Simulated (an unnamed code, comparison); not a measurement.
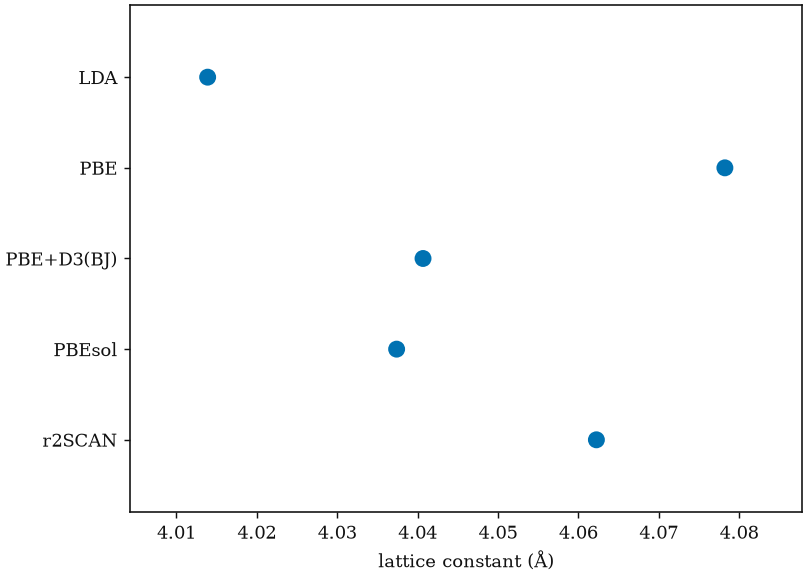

The plot gives the lattice constant a (I4/mmm, standard setting) of YIr₂Si₂, space group I4/mmm (No. 139) by several levels of theory; the measured value is left out.

Method: density functional and related methods for the ideal system with static nuclei, beside a published experiment (unnamed code).

- measurement temperature: 300 K

The measurement: powder XRD, Rietveld; annealed at 900 C and slowly cooled.

Settings: LDA: 420 eV, k mesh 12×12×12, own relaxed cell; PBE: 420 eV, k mesh 12×12×12, own relaxed cell; PBE+D3(BJ): 420 eV, k mesh 12×12×12, own relaxed cell; PBEsol: 420 eV, k mesh 12×12×12, own relaxed cell; r2SCAN: 500 eV, k mesh 12×12×12, own relaxed cell.

**Where does the measured value lie?**

The measured value is 4.0483 ± 0.0002 Å. Nearest: PBE+D3(BJ). From nearest to farthest: PBE+D3(BJ) 4.041 (−0.2 %); PBEsol 4.037 (−0.3 %); r2SCAN 4.062 (+0.3 %); PBE 4.078 (+0.7 %); LDA 4.014 (−0.9 %) (values in Å). The measurement lies within the span of the levels: LDA falls short and PBE overshoots, the usual pattern of over- and underbinding.

Caveats: about the measurement and the calculation: same cell edge of the same I4/mmm polymorph, measured at 300 K against static nuclei; runs made as convergence tests (coarser mesh, lower cutoff, thinner slab) are left out here.

Notes kept with the whole set of runs made for this paper; some concern runs or levels that aren't shown here:
- Warning in the output of PBE, cutoff lowered to 240 eV probe on 6×6×6, PBE, cutoff lowered to 240 eV prerelax on 8×8×8, PBE, cutoff lowered to 240 eV relax on 12×12×12, PBE, cutoff lowered to 240 eV tightm on 12×12×12: Warning: basis.ecutwfc = 240 eV is below the records' recommended 420 eV, and the density's cutoff is lower with it unless basis.ecutrho_ratio is high enough to keep the records' density cutoff: compare with a run at a higher cutoff
- Cells, moduli and phonons were computed without spin-orbit coupling.
- The levels marked 'coarse k mesh' or 'cutoff lowered' are unconverged on purpose, to show what the saving costs.
- The runs used are flagged as follows: the cutoff lies below the one recommended for the datasets (PBE, cutoff lowered to 240 eV probe on 6×6×6, PBE, cutoff lowered to 240 eV prerelax on 8×8×8, PBE, cutoff lowered to 240 eV relax on 12×12×12, PBE, cutoff lowered to 240 eV tightm on 12×12×12).
- The levels differ in their occupations: smearing of 0.15 eV for PBE, coarse k mesh, PBE, cutoff lowered to 240 eV; smearing of 0.1 eV for LDA, PBE, PBE+D3(BJ), PBEsol, r2SCAN.
- A check of the database entry that serves as start cell says: c about 0.9 % long. It is no reference to that extent; relaxed levels don't depend on it.

Wall times with 5 atoms in the input, where recorded: PBE single point (3 runs), 1.4 to 3 s each on 1 to 2 threads; PBE cell relaxation (8 runs), 9.9 s to 2.3 min each on 1 to 2 threads; PBEsol cell relaxation, 31 s on 2 threads; LDA cell relaxation, 34 s on 2 threads; PBE+D3(BJ) cell relaxation, 36 s on 2 threads; r2SCAN cell relaxation, 65 s on 2 threads. They ran on Intel Xeon 6975P-C (Granite Rapids). Launch command of the longest: `dft run input.yaml --threads 1 --pin off --max-ram 2560MiB --backend cpu --events-out ev --progress --plain --runs-dir out`. This isn't a like-for-like benchmark. The hosts were shared, so the times are rough. The unnamed code was a development build.
